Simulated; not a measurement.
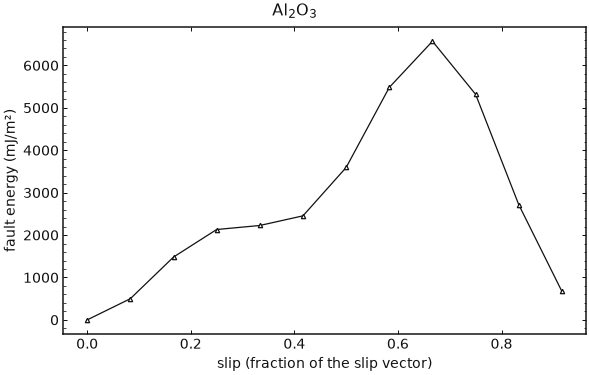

The plot gives the computed fault energy against slip for Al₂O₃, space group R3m (No. 160).

Starting cell:
```yaml
crystal:
  lattice:
    - [-1.49411, -2.58787, 0.00000]
    - [1.49411, -2.58787, 0.00000]
    - [0.00000, 0.00000, 17.15392]
  atoms:
    - { symbol: Al, position: [0.00000, 0.00000, 0.55762] }
    - { symbol: Al, position: [0.33333, 0.33333, 0.89095] }
    - { symbol: Al, position: [0.66667, 0.66667, 0.22429] }
    - { symbol: Al, position: [0.00000, 0.00000, 0.05726] }
    - { symbol: Al, position: [0.33333, 0.33333, 0.39059] }
    - { symbol: Al, position: [0.66667, 0.66667, 0.72393] }
    - { symbol: O, position: [0.00000, 0.00000, 0.72246] }
    - { symbol: O, position: [0.33333, 0.33333, 0.05579] }
    - { symbol: O, position: [0.66667, 0.66667, 0.38913] }
    - { symbol: O, position: [0.00000, 0.00000, 0.16849] }
    - { symbol: O, position: [0.33333, 0.33333, 0.50182] }
    - { symbol: O, position: [0.66667, 0.66667, 0.83516] }
    - { symbol: O, position: [0.00000, 0.00000, 0.94417] }
    - { symbol: O, position: [0.33333, 0.33333, 0.27750] }
    - { symbol: O, position: [0.66667, 0.66667, 0.61083] }
```

Calculation: rigid slide of a crystal across a plane by tilting cell vector c, one fault a cell, unrelaxed, by plane-wave density functional theory with PAW datasets, free energies less that of the undisturbed cell; scalar-relativistic. Level: LDA, no spin polarisation.

wave cutoff 420 eV; k mesh 9×9×2; occupations Gaussian; smearing width 0.05 eV; k shift (0, 0, 0) (mesh steps); start relaxed; height of the cut 0 (fraction of cell vector c); slip vector (1, 1) (multiples of cell vectors a and b).

From this curve and the settings, what does the calculation give for the shear traction and gap on the k mesh at the same points?

The shear traction goes from 0 GPa at slip 0.0000 to −32 GPa at 0.9167, not monotonically, with a high of 43 GPa at 0.5833 and a low of −60 GPa at 0.8333. The gap on the k mesh stays open and runs from 4.358 eV at slip 0.0000 to 4.201 eV at 0.9167, with its least value, 1.433 eV, at 0.6667.

```json
{"slip (fraction of the slip vector)": "0.0000", "shear traction (GPa)": "0", "gap on the k mesh (eV)": "4.358"}
{"slip (fraction of the slip vector)": "0.0833", "shear traction (GPa)": "20", "gap on the k mesh (eV)": "4.265"}
{"slip (fraction of the slip vector)": "0.1667", "shear traction (GPa)": "22", "gap on the k mesh (eV)": "4.051"}
{"slip (fraction of the slip vector)": "0.2500", "shear traction (GPa)": "7", "gap on the k mesh (eV)": "3.932"}
{"slip (fraction of the slip vector)": "0.3333", "shear traction (GPa)": "0", "gap on the k mesh (eV)": "3.947"}
{"slip (fraction of the slip vector)": "0.4167", "shear traction (GPa)": "14", "gap on the k mesh (eV)": "3.817"}
{"slip (fraction of the slip vector)": "0.5000", "shear traction (GPa)": "38", "gap on the k mesh (eV)": "3.212"}
{"slip (fraction of the slip vector)": "0.5833", "shear traction (GPa)": "43", "gap on the k mesh (eV)": "2.140"}
{"slip (fraction of the slip vector)": "0.6667", "shear traction (GPa)": "0", "gap on the k mesh (eV)": "1.433"}
{"slip (fraction of the slip vector)": "0.7500", "shear traction (GPa)": "-53", "gap on the k mesh (eV)": "2.221"}
{"slip (fraction of the slip vector)": "0.8333", "shear traction (GPa)": "-60", "gap on the k mesh (eV)": "3.476"}
{"slip (fraction of the slip vector)": "0.9167", "shear traction (GPa)": "-32", "gap on the k mesh (eV)": "4.201"}
```

Keep in mind: odd k mesh can miss points on the zone edge.

Time and hardware: 12 of the runs behind this (LDA single point; inputs of 15 atoms) took 7.9 to 26 s of wall time each (median 18 s), on 2 threads of Arm Neoverse V1. Launch command: `dft run input.yaml --threads 2 --pin off --max-ram 5120MiB --backend cpu --events-out ev --progress --plain --runs-dir out`. The hosts were shared with other jobs. The program was a development build.
